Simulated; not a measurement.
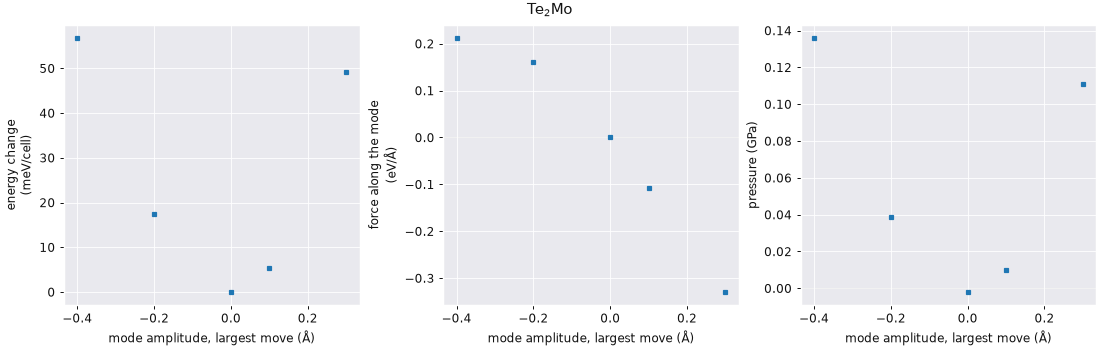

The figure shows the energy change, force along the mode and pressure against mode amplitude for Te₂Mo, space group P-3m1 (No. 164).

Structure:
```xyz
6
Lattice="3.4699 0.0000 0.0000 -1.7350 3.0050 0.0000 0.0000 0.0000 25.1285" Properties=species:S:1:pos:R:3 pbc="T T T"
Te    0.0000    2.0034    1.6385
Te    1.7350    1.0017   19.8990
Te    1.7350    1.0017   23.4900
Te    0.0000    2.0034    5.2295
Mo    0.0000    2.0034   21.6917
Mo    1.7350    1.0017    3.4368
```

Displacement pattern for amplitude 1 (x, y, z for each atom, in the order of the cell):
```json
{"atom": "Te1", "x": "-0.67", "y": "-0.67", "z": "0.00"}
{"atom": "Te2", "x": "0.71", "y": "0.71", "z": "0.00"}
{"atom": "Te3", "x": "0.67", "y": "0.67", "z": "0.00"}
{"atom": "Te4", "x": "-0.71", "y": "-0.71", "z": "0.00"}
{"atom": "Mo5", "x": "0.68", "y": "0.68", "z": "0.00"}
{"atom": "Mo6", "x": "-0.68", "y": "-0.68", "z": "0.00"}
```

Computed with an electronic-structure code: a normal mode of the cell frozen into a crystal at growing amplitude, by plane-wave density functional theory with PAW datasets, free energies less that of the undisturbed cell, pressure positive in compression; scalar-relativistic. Level: LDA, no spin polarisation.

| setting | value |
| --- | --- |
| wave cutoff | 420 eV |
| k mesh | 12×12×2 |
| occupations | Gaussian |
| smearing width | 0.05 eV |
| k shift | (0, 0, 0) (mesh steps) |
| start | relaxed |

Is the starting structure at a minimum along this coordinate?

Yes: the energy rises on both sides of the starting structure, which is therefore a minimum along this path.

How does the force along the mode vary with mode amplitude?

It falls from 0.2123 eV/Å at mode amplitude −0.4 Å to −0.3295 eV/Å at 0.3 Å, and changes sign near 0.0 Å.

How does the pressure vary with mode amplitude?

It goes from 0.136 GPa at mode amplitude −0.4 Å to 0.111 GPa at 0.3 Å, not monotonically, with a low of −0.002 GPa at 0.0 Å.

Timing: 5 of the runs behind this (LDA single point; inputs of 6 atoms) needed 20 to 78 s of wall time each (median 60 s), on 2 threads of AMD EPYC 7R43 (Zen 3). Launch command: `dft run input.yaml --threads 2 --pin off --max-ram 5120MiB --backend cpu --events-out ev --progress --plain --runs-dir out`. The hosts were shared, so the times are rough. The program was a development build.
